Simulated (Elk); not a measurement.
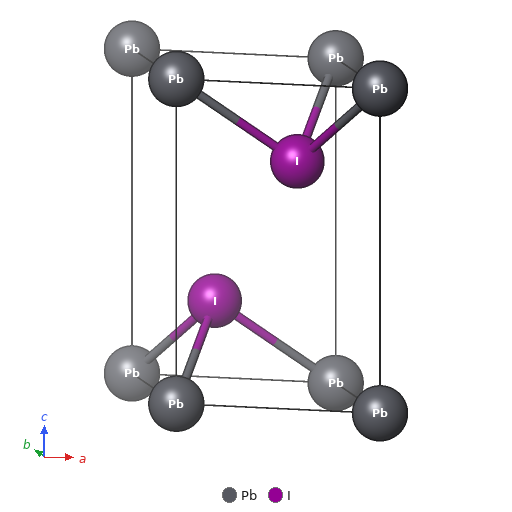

System: PbI₂, space group P-3m1 (No. 164). The picture shows the conventional cell.

The given structure:
```
Pb I
1.0
     4.55500    0.00000    0.00000
    -2.27750    3.94475    0.00000
     0.00000    0.00000    6.97700
Pb I
1 2
Direct
  0.00000 0.00000 0.00000
  0.66667 0.33333 0.73500
  0.33333 0.66667 0.26500
```

Method: all-electron LAPW DFT, no spin polarisation; energies at scaled volumes of the given cell, shape and fractions fixed, counted from the fit's minimum, third-order Birch-Murnaghan fit (Elk 11.2.3 (patched build)). Level: PBEsol.

k mesh 7×7×4; occupations Fermi–Dirac; smearing width 0.05 eV; potentials APW+lo converged; program settings rgkmax 10.

Describe the result: the energy against volume. The volume takes the values 39.28, 40.12, 40.95, 41.79, 42.62, 43.46, 44.30 Å³/atom.

A third-order Birch–Murnaghan fit gives V0 = 41.90 Å³/atom, B0 = 27.3 GPa and B′ = 4.8. The energy is 15.78 meV/atom at volume 39.28 Å³/atom and 10.47 meV/atom at 44.30 Å³/atom; the lowest computed point is at volume 41.79 Å³/atom (0.02 meV/atom), in a single well.

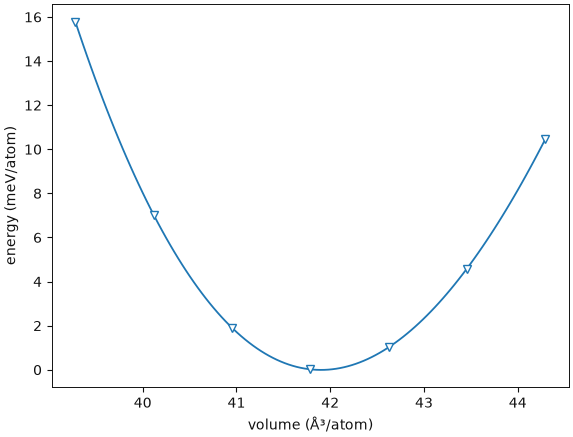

Keep in mind: spin-orbit coupling left out, heavy elements; shape and atomic fractions are frozen while scaling, which makes layered, chain and framework solids too stiff.

The PBEsol equation of state behind this (3 atoms in its input) needed 8 min of wall time on 8 threads of Arm Neoverse V2. Launch command: `OMP_NUM_THREADS=8 elk`. The host was shared with other jobs, which can slow a run.
